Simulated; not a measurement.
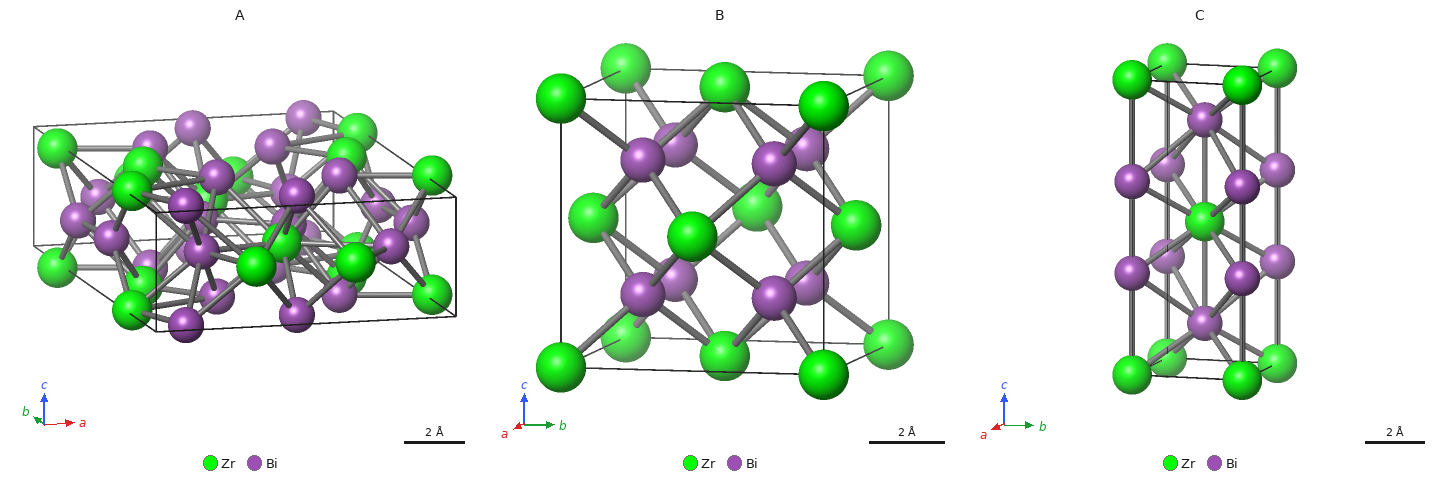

Three structures of ZrBi2, each relaxed to rest (conventional cells in solid outline, small ones repeated, each panel with its own scale). Method: DFT PBE, scalar-relativistic, plane waves, PAW, without spin polarisation.

### What are the structures shown?

A: 24 atoms a cell on a primitive orthorhombic lattice, Pnnm; B: fluorite (CaF₂ type), Fm-3m; C: 6 atoms a cell on a body-centred tetragonal lattice, I4/mmm.

### Which of these is lowest in energy, and how far above it do the others lie?

A, then C (+56 meV/atom) and B (+352 meV/atom), energies at zero smearing.

### Collect the results in a table.

| panel | structure | E − E(lowest) (meV/atom) | volume (Å³/atom) | gap (eV) |
| --- | --- | --- | --- | --- |
| A | Pnnm | 0 | 27.6 | metal |
| C | I4/mmm | 56 | 26.4 | metal |
| B | Fm-3m | 352 | 31.8 | metal |

Some of these may be structure types tried for this composition rather than known phases, and the most stable form need not be among them. Gaps are taken on the k-mesh, the band path or extra points of each run.

Run times: 3 timed runs behind this (PBE cell relaxation; inputs of 3 to 24 atoms) took 19 s to 19 min of wall time each, on 1 to 4 threads of Arm Neoverse V2 or Intel Xeon 6975P-C (Granite Rapids). The hosts were shared with other jobs. The program was a development build.
